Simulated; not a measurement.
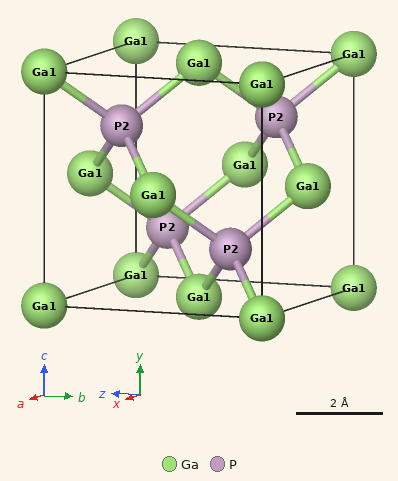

A scan of solid GaP (F-43m): the cell is strained equally along x and y and separately along z, with the atoms kept at their fractional coordinates. x, y and z are the Cartesian axes of the input. The picture shows the reference cell. The picture is a ball-and-stick view of the conventional cell (4 times the calculation's cell), seen slightly off an axis. Lengths and directions refer to the drawn axes.

Method: DFT PBE, scalar-relativistic, plane waves, PAW. Settings: plane-wave cutoff 420 eV; k-point mesh 8 × 8 × 8; occupations gaussian; smearing width 0.05 eV; no spin polarisation. Energies (free energies at the smearing named) are counted from the relaxed crystal.

```
Ga P
1.0
     0.00000    2.75254    2.75254
     2.75254    0.00000    2.75254
     2.75254    2.75254    0.00000
Ga P
1 1
Direct
  0.00000 0.00000 0.00000
  0.75000 0.75000 0.75000
```

What energies does the calculation give on a grid with rows −0.050, −0.025, 0.000, 0.025, 0.050 and columns −0.050, −0.025, 0.000, 0.025, 0.050 (strain along x and y; strain along z)?

Rows: strain along x and y; columns: strain along z; values in meV/atom.

```csv
,−0.050,−0.025,0.000,0.025,0.050
−0.050,135.7,93.8,66.1,51.6,49.6
−0.025,59.1,31.2,15.7,11.8,18.9
0.000,21.5,5.3,0.0,4.9,19.4
0.025,16.7,10.3,13.4,25.4,45.9
0.050,39.2,40.9,50.9,68.7,93.8
```

In pairs of (strain along x and y; strain along z): the lowest computed point lies at (0.000, 0.000) (0.0 meV/atom), the highest at (−0.050, −0.050) (135.7 meV/atom). The valley is tilted: raising the in-plane strain is made harder by raising the strain along z (cross term 0.50 of the geometric mean of the two curvatures). Over the ranges scanned the energy rises more along the first axis, the in-plane strain. The pressure runs from −8.0 GPa at (0.050, 0.050) to 16.7 GPa at (−0.050, −0.050).

As a map, interpolated between the computed points (dots):

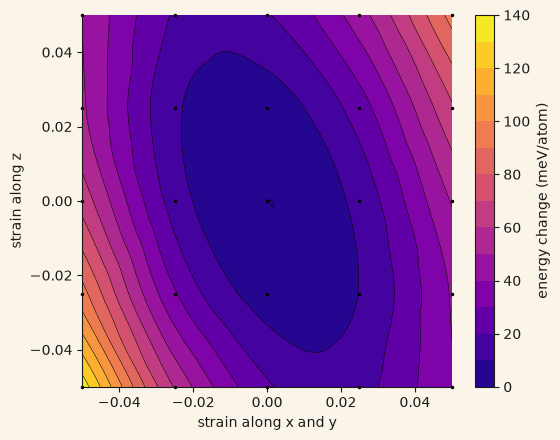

Run times: 25 of the runs behind this (PBE single point; inputs of 2 atoms) took 1.1 to 3.2 s of wall time each (median 1.9 s), on 1 to 2 threads of Intel Xeon Platinum 8259CL (Skylake/Cascade Lake) or Intel Xeon Platinum 8488C (Sapphire Rapids). Launch command of the longest: `dft run input.yaml --threads 2 --pin off --max-ram 5120MiB --backend cpu --events-out ev --progress --plain --runs-dir out`. The hosts were shared, and the program was a development build.
